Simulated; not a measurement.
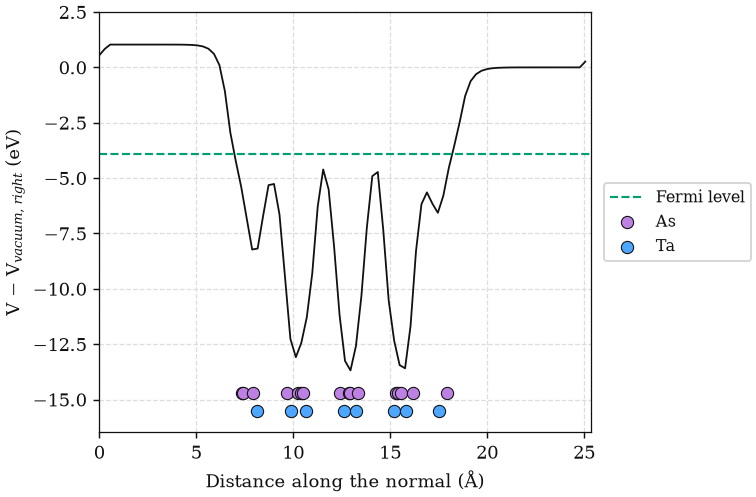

Plane-averaged electrostatic potential energy of an electron across the slab; circles at the bottom mark the heights of the atoms.

System: a (111) slab cut from TaAs$_{2}$ (C2/m), ended by TaAs above and As below, 24 atoms in the cell.

```xyz
24
Lattice="5.0181 0.0000 0.0000 2.4885 8.1828 0.0000 0.0000 0.0000 25.3390" Properties=species:S:1:pos:R:3 pbc="T T T"
As    7.2557    5.9542    7.3712
As    3.7137    7.8814    7.4281
Ta    4.7601    5.5019    8.1568
As    5.0730    3.0225    7.9127
As    4.1945    1.5370    9.6854
Ta    2.9082    7.3138    9.8599
As    3.0102    4.6685   10.2272
As    5.4524    6.4593   10.4140
Ta    5.4645    3.6959   10.6482
As    1.8181    1.4133   10.5277
As    2.7882    7.9534   12.4064
Ta    4.1583    5.6418   12.5980
As    4.1648    2.9341   12.8659
As    1.6359    4.6262   12.9482
Ta    1.6468    1.9236   13.2340
As    5.5335    7.8180   13.3223
As    3.9165    6.1050   15.2986
Ta    5.3354    3.8319   15.1805
As    5.2864    1.0495   15.4236
As    2.8106    2.8515   15.5795
Ta    2.7972    0.2087   15.8297
As    6.5444    6.0256   16.1834
As    5.7391    4.3230   17.9062
Ta    1.3243    1.9899   17.5062
```

DFT PBE, scalar-relativistic, plane waves, PAW, no spin polarisation, 7×5×1 k mesh, 420 eV cutoff.

### What is the work function?

The work function is 3.89 eV at the right face and 4.92 eV at the left.

### Do the two faces differ, and what does that say about the slab's dipole?

The vacuum level is 1.03 eV higher at the left than at the right, so the slab carries a dipole along its normal; the ramp in the vacuum, at or near the edge of the plot, is the dipole correction that keeps each side flat.

### How thick are slab and vacuum?

The outermost atoms are 10.5 Å apart, which leaves 14.8 Å of vacuum in a cell 25.3 Å high.

Spin-orbit coupling is left out, which matters for Ta.

Run time: a run of the PBE single point behind this (24 atoms in its input) took 11 min (wall time) on 8 threads of Intel Xeon at 2.5 GHz (Skylake/Cascade Lake), with a peak memory of 13 GiB. Launch command: `dft run input.yaml --threads 8 --pin off --max-ram 15360MiB --backend cpu --events-out ev --progress --plain --runs-dir out`. The host was shared with other jobs. The program was a development build.
